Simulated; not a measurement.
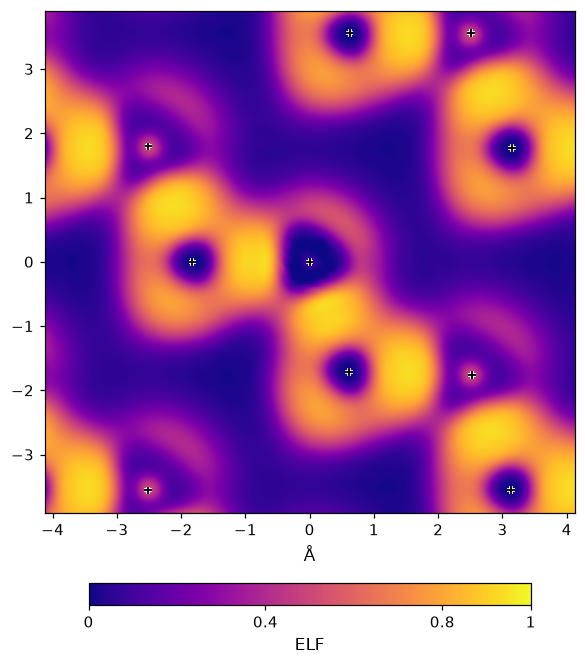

The electron localisation function on a plane through atoms (crosses mark nuclei in the plane).

The calculation used an electronic-structure code, DFT PBEsol, scalar-relativistic, plane waves, PAW.

Candidates:
A. Ga16P15Se (cell charge +1, with a compensating background) (cell with a defect), a = 9.42 Å, b = 9.42 Å, c = 9.42 Å, α = 109.47°, β = 109.47°, γ = 109.47°. 
B. Si15SbC16 (cell with a defect), a = 7.55 Å, b = 7.55 Å, c = 7.55 Å, α = 109.47°, β = 109.47°, γ = 109.47°. Spin-polarised.
C. Si15PC16 (cell with a defect), a = 7.55 Å, b = 7.55 Å, c = 7.55 Å, α = 109.47°, β = 109.47°, γ = 109.47°. Spin-polarised.

Q: Which system is this?

A: Candidate C: Si15PC16 on the (001) plane of the calculation cell, which holds P, Si and C. P–C (1.82 Å): the ELF peaks at about 0.95 between the atoms. Si–C (1.89 Å): the ELF peaks at about 0.95 between the atoms.

Cost: 3 timed runs behind this (PBEsol relaxation; inputs of 32 atoms) took 19 to 26 s of wall time each, on 8 threads of Arm Neoverse N1 or Arm Neoverse V1. The hosts were shared, and the program was a development build.
